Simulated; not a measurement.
## Two runs on Ga$_{7}$P$_{8}$

System: Ga$_{7}$P$_{8}$ (defect cell, 15 atoms in the cell).
Method of run A: DFT PBE, scalar-relativistic, plane waves, PAW, spin-polarised.

The structure derives from a Materials Project entry. Text and figures count atoms from 1; the logs count them from 0 in places.

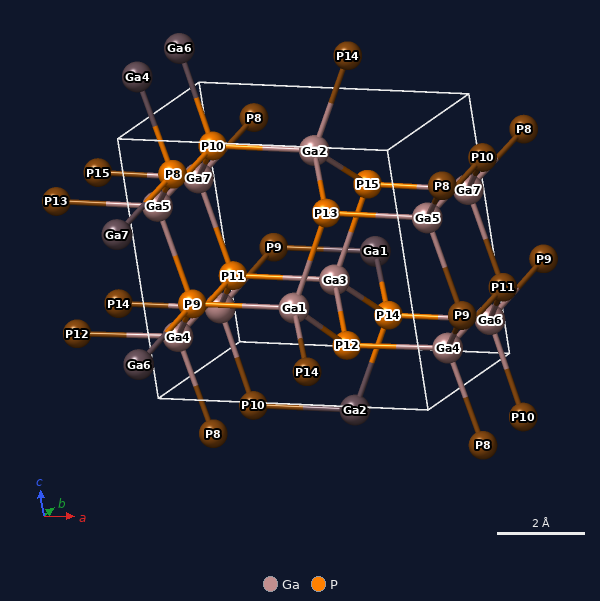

The input geometry (ball-and-stick view of the cell of the calculation, seen slightly off an axis; neighbours outside the cell are drawn fainter; atoms are numbered from 1 in the order of the input). An atom can appear more than once, as a periodic image.

**Input, run A**
```yaml
crystal:
  lattice:
    - [0.0, 0.0, -6.3938254255]
    - [-3.881097461, -6.7222579915, 0.0]
    - [-3.881097461, 6.7222579915, 0.0]
  atoms:
    - { symbol: Ga, position: [0.5027070416, 0.1678024336, 0.3339012168] }
    - { symbol: Ga, position: [0.5027070416, 0.6660987832, 0.8321975664] }
    - { symbol: Ga, position: [0.5027070416, 0.6660987832, 0.3339012168] }
    - { symbol: Ga, position: [-0.00271724, 0.3328557326, 0.1657114652] }
    - { symbol: Ga, position: [-0.00271724, 0.3328557326, 0.6671442674] }
    - { symbol: Ga, position: [0.0027715899, 0.8333333333, 0.1666666667] }
    - { symbol: Ga, position: [-0.00271724, 0.8342885348, 0.6671442674] }
    - { symbol: P, position: [0.1282573191, 0.1666666667, 0.8333333333], spin: 0.75 }
    - { symbol: P, position: [0.1263882741, 0.1669283745, 0.3334641873] }
    - { symbol: P, position: [0.1263882741, 0.6665358127, 0.8330716255] }
    - { symbol: P, position: [0.1263882741, 0.6665358127, 0.3334641873] }
    - { symbol: P, position: [0.6236671152, 0.3300615966, 0.1601231933], spin: 0.75 }
    - { symbol: P, position: [0.6236671152, 0.3300615966, 0.6699384034], spin: 0.75 }
    - { symbol: P, position: [0.6267858581, 0.8333333333, 0.1666666667] }
    - { symbol: P, position: [0.6236671152, 0.8398768067, 0.6699384034], spin: 0.75 }
  host:
    lattice:
      - [3.881097461, 0.0, 0.0]
      - [-1.9405487305, 3.3611289958, 0.0]
      - [0.0, 0.0, 6.3938254255]
    atoms:
      - { symbol: Ga, position: [0.6666666667, 0.3333333333, 0.4999503398] }
      - { symbol: Ga, position: [0.3333333333, 0.6666666667, -4.96602e-05] }
      - { symbol: P, position: [0.6666666667, 0.3333333333, 0.8740496602] }
      - { symbol: P, position: [0.3333333333, 0.6666666667, 0.3740496602] }
basis:
  ecutwfc: 420
  xc_grid: 2
kpoints:
  mp_grid: { grid: [3, 3, 3], shift: [0.0, 0.0, 0.0] }
hamiltonian:
  xc: pbe
scf:
  occupations: { method: gaussian, width: 0.01 }
output:
  forces: true
  stress: false
  eigenvalues: true
  populations: true
  charged_corrections:
    defect_position: [0.50004966, 0.16666667, 0.83333333]
    epsilon: [[12.1749, 0.0, 0.0], [0.0, 12.1749, 0.0], [0.0, 0.0, 12.9625]]
  write_density: true
  write_potential: true
  elf: true
  volumetric_format: npy
magnetization:
  spin_polarized: true
relax:
  adjacent_minimum: "off"
  f_tol: 0.025
  max_steps: 45
```

Command:
```bash
dft run input.yaml --threads 4 --pin off --max-ram 10240MiB --backend cpu --events-out ev --progress --plain --runs-dir out
```

Hardware: 4 threads of Intel Xeon @ 2.50GHz (Skylake/Cascade Lake), 189 GiB of memory available, shared host.

**Output, shortened to warnings, some set-up lines, iterations and results (run A)**
```
Basis set: ecut = 420 eV, 6459 PW (Γ), exchange–correlation on 90×108×108 points (8 copies of the dense FFT grid, shifted against one another)
Symmetry: 6 space group operations
k-points: 7 of 27 (time reversal used)
Initial density: superposition of atomic densities (chi_scale 0.1, normalization cell)
[...]
SCF iter   1: F=—  HF=-32530.329193 eV  |F-HF|=—  |Δ(HF+E_count)|=         —  Δρ=2.21e-2 (↑1.95e-2 ↓2.21e-2)  dr2=5.83e0  dr2_m=1.30e-1  M=1.074 μB ∫|m|=1.356 μB  β_m=0.30  …
SCF iter   2: F=—  HF=-32529.507361 eV  |F-HF|=—  |Δ(HF+E_count)|=   8.22e-1  Δρ=1.61e-2 (↑1.41e-2 ↓1.61e-2)  dr2=2.62e0  dr2_m=7.19e-2  M=1.074 μB ∫|m|=1.285 μB  β_m=0.30  …
SCF iter   3: F=—  HF=-32529.053388 eV  |F-HF|=—  |Δ(HF+E_count)|=   4.54e-1  Δρ=6.25e-3 (↑5.39e-3 ↓6.25e-3)  dr2=2.80e-1  dr2_m=4.31e-2  M=0.919 μB ∫|m|=1.181 μB  β_m=0.30  …
SCF iter   4: F=—  HF=-32529.079981 eV  |F-HF|=—  |Δ(HF+E_count)|=   2.66e-2  Δρ=3.57e-3 (↑3.57e-3 ↓2.85e-3)  dr2=8.87e-2  dr2_m=2.09e-2  M=1.074 μB ∫|m|=1.180 μB  β_m=0.30  …
SCF iter   5: F=—  HF=-32529.092212 eV  |F-HF|=—  |Δ(HF+E_count)|=   1.22e-2  Δρ=2.78e-3 (↑2.78e-3 ↓2.39e-3)  dr2=2.11e-2  dr2_m=1.68e-2  M=0.878 μB ∫|m|=1.021 μB  β_m=0.30  …
[... 12 lines ...]
SCF iter   2: F=-32529.135056 eV  HF=-32529.135056 eV  |F-HF|=3.05e-8  |Δ(HF+E_count)|=   1.52e-8  Δρ=2.01e-6 (↑2.01e-6 ↓1.84e-6)  dr2=3.49e-8  dr2_m=7.54e-9  M=0.778 μB …
SCF iter   3: F=-32529.135056 eV  HF=-32529.135056 eV  |F-HF|=6.74e-9  |Δ(HF+E_count)|=   3.71e-8  Δρ=8.31e-7 (↑8.16e-7 ↓8.31e-7)  dr2=7.78e-9  dr2_m=1.21e-9  M=0.778 μB …
SCF iter   4: F=-32529.135056 eV  HF=-32529.135056 eV  |F-HF|=1.09e-11  |Δ(HF+E_count)|=   1.00e-8  Δρ=1.56e-7 (↑1.56e-7 ↓1.40e-7)  dr2=3.20e-10  dr2_m=1.88e-11  M=0.778 μB …
SCF 2 converged in 4 iterations: F = -32529.135056 eV  dr2 = 3.20e-10
relax step   2: F+E_penalty+E_count = -32529.13505566 eV  Δ(F+E_penalty+E_count) = -5.110e-8 eV  max|allowed force component| = 1.252e-2 eV/Å  Δτ_max = 0.0000 Å  (4 SCF …
SCF converged after 4 iterations
Magnetization: 0.7778 μB (65.8889 up, 65.1111 down)
Absolute magnetization: 0.8434 μB (∫|ρ↑−ρ↓|, with the PAW one-centre terms)
Spin contamination: 0.0154 ħ² per cell (⟨S²⟩ above its minimum at these occupations)
Per-site moments (μB) at R_I (Å): [(0.0018883213100888143, 0.9835017670693007), (0.0018883213100886844, 0.9835017670693005), (0.0018883213100887256, 0.9835017670692999), (0.0038496022535605013, 0.984270633716604), (0.0038496022535604905, 0.9842706337166035), (-0.00020134660344621997, …
Free energy (F): -32529.135056 eV
Harris-Foulkes:  -32529.135056 eV  (|F-HF|=1.09e-11)
Internal energy: -32529.134663 eV  (E = F + TS)
E sigma→0 (E₀):  -32529.134859 eV
Entropy (-TS):   -0.000393 eV (-0.026 meV/atom)
Fermi energy:    5.729293 eV
--- Per-component energies (eV) ---
  E_band       = -541.578305
  E_kinetic    = 1356.590997
  E_local      = -16553.725151  (includes V_loc(G=0)·N_el)
  E_nonlocal   = 3244.519878
  E_hartree    = 7616.716968
  E_xc         = -967.096587
  E_vxc        = -880.855562  (∫ρ·V_xc dr)
  E_paw        = -18478.140842  (= ΣΔE_a)
  E_vpaw       = -2941.542853  (= ΣTr[D̂ρ^β])
  E_aug_tail   = -0.000731  (compensation charges beyond the density's cutoff)
  E_ewald      = -8747.999195
  E_smearing   = -0.000393  (= −TS)
  E_closure    = 0.000000  (closes the sum)
  Σ components = -32529.135056   (vs F -32529.135056, Δ=0.00e0)
--- Forces (eV/Å), atoms counted from 1 ---
  atom   1  Ga    -0.00309983    -0.00178969    -0.00240700
  atom   2  Ga     0.00309983    -0.00178969    -0.00240700
  atom   3  Ga     0.00000000     0.00357937    -0.00240700
  atom   4  Ga    -0.00240454     0.00138826    -0.01251790
  atom   5  Ga     0.00000000    -0.00277652    -0.01251790
  atom   6  Ga     0.00000000     0.00000000     0.00521089
  atom   7  Ga     0.00240454     0.00138826    -0.01251790
  atom   8  P      0.00000000    -0.00000000     0.00476762
  atom   9  P     -0.00349804    -0.00201960     0.00491734
  atom  10  P      0.00349804    -0.00201960     0.00491734
  atom  11  P     -0.00000000     0.00403919     0.00491734
  atom  12  P     -0.00038080     0.00021985     0.00704716
  atom  13  P      0.00000000    -0.00043971     0.00704716
  atom  14  P      0.00000000     0.00000000    -0.00109608
[...]
```

For run B the input was changed thus:
```diff
-    - { symbol: P, position: [0.1282573191, 0.1666666667, 0.8333333333], spin: 0.75 }
+    - { symbol: P, position: [0.1282573191, 0.1666666667, 0.8333333333], spin: 0.5 }
-    - { symbol: P, position: [0.6236671152, 0.3300615966, 0.1601231933], spin: 0.75 }
-    - { symbol: P, position: [0.6236671152, 0.3300615966, 0.6699384034], spin: 0.75 }
+    - { symbol: P, position: [0.6236671152, 0.3300615966, 0.1601231933], spin: 0.5 }
+    - { symbol: P, position: [0.6236671152, 0.3300615966, 0.6699384034], spin: 0.5 }
-    - { symbol: P, position: [0.6236671152, 0.8398768067, 0.6699384034], spin: 0.75 }
+    - { symbol: P, position: [0.6236671152, 0.8398768067, 0.6699384034], spin: 0.5 }
+total_charge: -1
```

How does run B compare with run A?

The total energies belong to different systems, so their difference says nothing on which is more stable or more accurate. The net moment of the cell goes from 0.78 to 0.30 μB. A charged cell is computed with a uniform neutralising background, so its energy and pressure depend on the cell and aren't those of a real crystal. The SCF takes 54 iterations over all geometry steps against 18. On the same kind of shared host run B took about 2.4 times as long.

**Output, shortened to warnings, some set-up lines, iterations and results (run B)**
```
Basis set: ecut = 420 eV, 6459 PW (Γ), exchange–correlation on 90×108×108 points (8 copies of the dense FFT grid, shifted against one another)
Symmetry: 6 space group operations
k-points: 7 of 27 (time reversal used)
Initial density: superposition of atomic densities (chi_scale 0.1, normalization cell)
[...]
SCF iter   1: F=—  HF=-32526.151774 eV  |F-HF|=—  |Δ(HF+E_count)|=         —  Δρ=2.47e-2 (↑2.28e-2 ↓2.47e-2)  dr2=1.01e1  dr2_m=3.87e-2  M=1.037 μB ∫|m|=1.148 μB  β_m=0.30  …
SCF iter   2: F=—  HF=-32524.337013 eV  |F-HF|=—  |Δ(HF+E_count)|=    1.81e0  Δρ=1.70e-2 (↑1.57e-2 ↓1.70e-2)  dr2=4.67e0  dr2_m=2.09e-2  M=1.036 μB ∫|m|=1.120 μB  β_m=0.30  …
SCF iter   3: F=—  HF=-32523.244389 eV  |F-HF|=—  |Δ(HF+E_count)|=    1.09e0  Δρ=5.94e-3 (↑5.66e-3 ↓5.94e-3)  dr2=3.49e-1  dr2_m=1.21e-2  M=1.036 μB ∫|m|=1.100 μB  β_m=0.30  …
SCF iter   4: F=—  HF=-32523.190960 eV  |F-HF|=—  |Δ(HF+E_count)|=   5.34e-2  Δρ=2.65e-3 (↑2.65e-3 ↓2.06e-3)  dr2=5.25e-2  dr2_m=7.14e-3  M=1.016 μB ∫|m|=1.071 μB  β_m=0.30  …
SCF iter   5: F=—  HF=-32523.214050 eV  |F-HF|=—  |Δ(HF+E_count)|=   2.31e-2  Δρ=1.65e-3 (↑1.65e-3 ↓1.24e-3)  dr2=1.26e-2  dr2_m=4.39e-3  M=0.980 μB ∫|m|=1.030 μB  β_m=0.30  …
[... 54 lines ...]
SCF iter   5: F=—  HF=-32523.330006 eV  |F-HF|=—  |Δ(HF+E_count)|=   3.51e-7  Δρ=5.83e-6 (↑5.63e-6 ↓5.83e-6)  dr2=4.06e-7  dr2_m=4.36e-9  M=0.296 μB ∫|m|=0.315 μB  β_m=0.65  …
SCF iter   6: F=-32523.330006 eV  HF=-32523.330005 eV  |F-HF|=4.49e-8  |Δ(HF+E_count)|=   7.64e-8  Δρ=2.01e-6 (↑1.99e-6 ↓2.01e-6)  dr2=6.48e-8  dr2_m=3.87e-10  M=0.296 μB …
SCF iter   7: F=-32523.330006 eV  HF=-32523.330006 eV  |F-HF|=5.97e-9  |Δ(HF+E_count)|=   5.45e-8  Δρ=6.13e-7 (↑6.13e-7 ↓6.10e-7)  dr2=6.78e-9  dr2_m=5.27e-11  M=0.296 μB …
SCF 5 converged in 7 iterations: F = -32523.330006 eV  dr2 = 6.78e-9
relax step   5: F+E_penalty+E_count = -32523.33000554 eV  Δ(F+E_penalty+E_count) = -2.303e-3 eV  max|allowed force component| = 5.387e-3 eV/Å  Δτ_max = 0.0118 Å  (7 SCF …
SCF converged after 7 iterations
Magnetization: 0.2963 μB (66.1481 up, 65.8519 down)
Absolute magnetization: 0.3151 μB (∫|ρ↑−ρ↓|, with the PAW one-centre terms)
Spin contamination: 0.0018 ħ² per cell (⟨S²⟩ above its minimum at these occupations)
Per-site moments (μB) at R_I (Å): [(0.0018606385401063665, 0.9887147462744372), (0.0018606385401066274, 0.9887147462744371), (0.001860638540106748, 0.9887147462744377), (0.0003065749624476381, 0.983226252176182), (0.00030657496244788045, 0.9832262521761814), (-0.00037762583843823884, …
Free energy (F): -32523.330006 eV
Harris-Foulkes:  -32523.330006 eV  (|F-HF|=5.97e-9)
Internal energy: -32523.329433 eV  (E = F + TS)
E sigma→0 (E₀):  -32523.329719 eV
Entropy (-TS):   -0.000573 eV (-0.038 meV/atom)
Fermi energy:    5.936419 eV
--- Per-component energies (eV) ---
  E_band       = -534.376235
  E_kinetic    = 1366.337166
  E_local      = -16421.813850  (includes V_loc(G=0)·N_el)
  E_nonlocal   = 3246.477982
  E_hartree    = 7553.896952
  E_xc         = -976.034638
  E_vxc        = -892.401635  (∫ρ·V_xc dr)
  E_paw        = -18477.963941  (= ΣΔE_a)
  E_vpaw       = -2940.770008  (= ΣTr[D̂ρ^β])
  E_aug_tail   = -0.000739  (compensation charges beyond the density's cutoff)
  E_ewald      = -8814.228364
  E_smearing   = -0.000573  (= −TS)
  E_closure    = 0.000000  (closes the sum)
  E_deformation_potential = -12.167953  (in the stress; not in F)
  Σ components = -32523.330006   (vs F -32523.330006, Δ=0.00e0)
--- Forces (eV/Å), atoms counted from 1 ---
  atom   1  Ga    -0.00116973    -0.00067534    -0.00072914
  atom   2  Ga     0.00116973    -0.00067534    -0.00072914
  atom   3  Ga     0.00000000     0.00135069    -0.00072914
  atom   4  Ga    -0.00121723     0.00070277     0.00046372
  atom   5  Ga     0.00000000    -0.00140553     0.00046372
  atom   6  Ga     0.00000000     0.00000000     0.00426585
  atom   7  Ga     0.00121723     0.00070277     0.00046372
  atom   8  P      0.00000000    -0.00000000     0.00104696
  atom   9  P     -0.00466545    -0.00269360    -0.00388336
  atom  10  P      0.00466545    -0.00269360    -0.00388336
  atom  11  P      0.00000000     0.00538719    -0.00388336
  atom  12  P     -0.00080804     0.00046652     0.00315598
  atom  13  P      0.00000000    -0.00093305     0.00315598
[...]
```

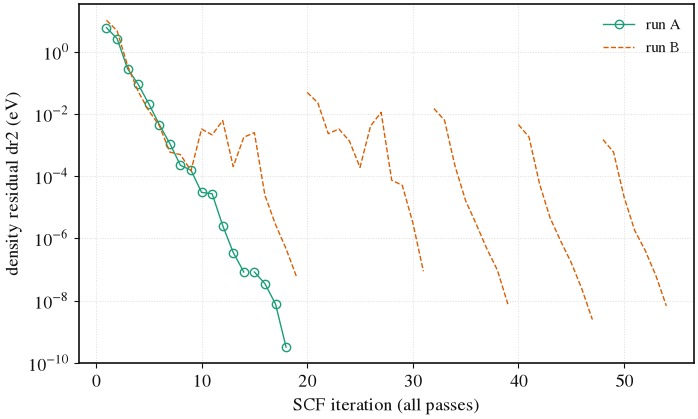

Convergence of the two runs: density residual dr2 against the SCF iteration. A break in a curve parts two SCF passes. Run A takes 18 iterations in all, and run B takes 54.

**The two runs side by side**

```tsv
quantity	run A	run B
outcome	converged	converged
free energy per atom (eV)	−2168.6090	−2168.2220
gap on the mesh (eV)	0.00	0.00
net moment of the cell (μB)	0.78	0.30
absolute moment of the cell (μB)	0.84	0.32
largest force (eV/Å)	0.013	0.007
SCF iterations	18	54
irreducible k-points	7	7
wall time (shared host)	64 s	2.5 min
```

For run B: The cell is charged and computed with a neutralising background, so its energy and pressure depend on the cell and aren't those of a real crystal.
